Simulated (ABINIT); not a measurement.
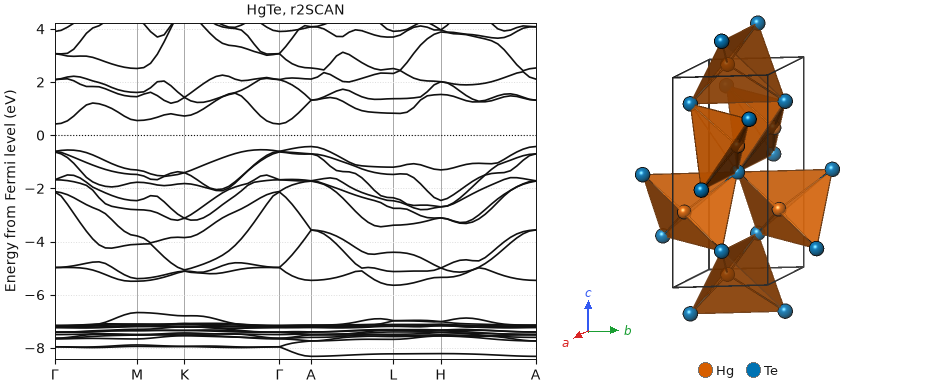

Band structure, beside the structure. Energies are counted from the Fermi level. The path runs straight from each named point to the next.

System: HgTe, space group P3_121, 6 atoms in the cell.

```cif
data_structure
_symmetry_space_group_name_H-M 'P3_121'
_symmetry_Int_Tables_number 152
_cell_length_a 4.6554
_cell_length_b 4.6554
_cell_length_c 10.4232
_cell_angle_alpha 90.000
_cell_angle_beta 90.000
_cell_angle_gamma 120.000
_cell_volume 195.64
loop_
_atom_site_label
_atom_site_type_symbol
_atom_site_symmetry_multiplicity
_atom_site_Wyckoff_symbol
_atom_site_fract_x
_atom_site_fract_y
_atom_site_fract_z
_atom_site_occupancy
Hg1 Hg 3 a 0.68386 0.00000 0.33333 1
Te1 Te 3 b 0.51443 0.00000 0.83333 1
```

Level of theory: r2SCAN, JTH PAW PBE v2.0, no spin polarisation, no spin-orbit coupling, 5×5×2 k mesh, 626 eV cutoff; code ABINIT 10.8.3 (patched build).

**What does the band structure say about the gap?**

A semiconductor. The gap along this path is 0.85 eV and indirect, from the valence-band top at A to the conduction-band bottom at Γ; the smallest direct gap is 1.02 eV, between K and Γ.

**How much do the top valence band and the lowest conduction band disperse along the path?**

The top valence band spans 1.1 eV and the lowest conduction band 1.2 eV.

**How many bands meet at the valence-band top?**

The top valence level at A is a single band, not degenerate (spin aside).

The PAW data sets were made with another functional. Spin-orbit coupling is left out, which matters for Hg and Te. LDA, GGA and most meta-GGA functionals understate gaps. The usual form of HgTe is zincblende.

Run time: the r2SCAN band structure behind this (6 atoms in its input) needed 40 min (wall time) on one thread of Arm Neoverse V2. Command: `abinit run.abi > log 2>&1`. The host was shared, so the time is rough.
